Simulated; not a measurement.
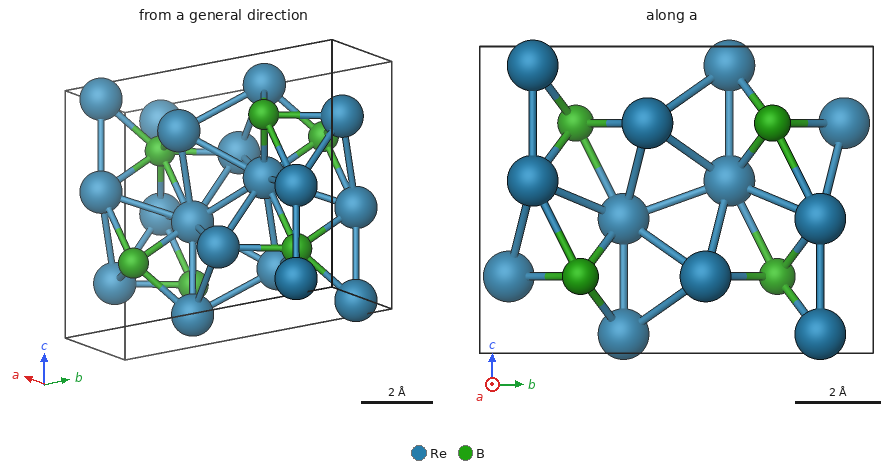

The image is a ball-and-stick drawing of a crystal, viewed from a general direction and along the a axis. The conventional unit cell is drawn as a box.

Contacts drawn as bonds: B–Re up to 2.81 Å, Re–Re up to 2.78 Å (cut-off distances).

What ratio of elements does the structure have?

Re3B. The cell holds 12 Re, 4 B, counting shared atoms by their share.

What kind of lattice is this?

Base-centred orthorhombic.

Which of the 230 space groups is it?

Cmcm (No. 63), with Re on 4c, Re on 8f and B on 4c.

Its origin is a structure as deposited in the Crystallography Open Database. Earlier steps of the study may have refined or changed the cell and positions. It went into a calculation with the program.

Timing: a run of the PBEsol single point behind this (8 atoms in its input) took 5.5 s of wall time on 2 threads of Arm Neoverse V2, with a peak memory of 0.48 GiB. The host was shared, so the time is rough. The program was a development build.
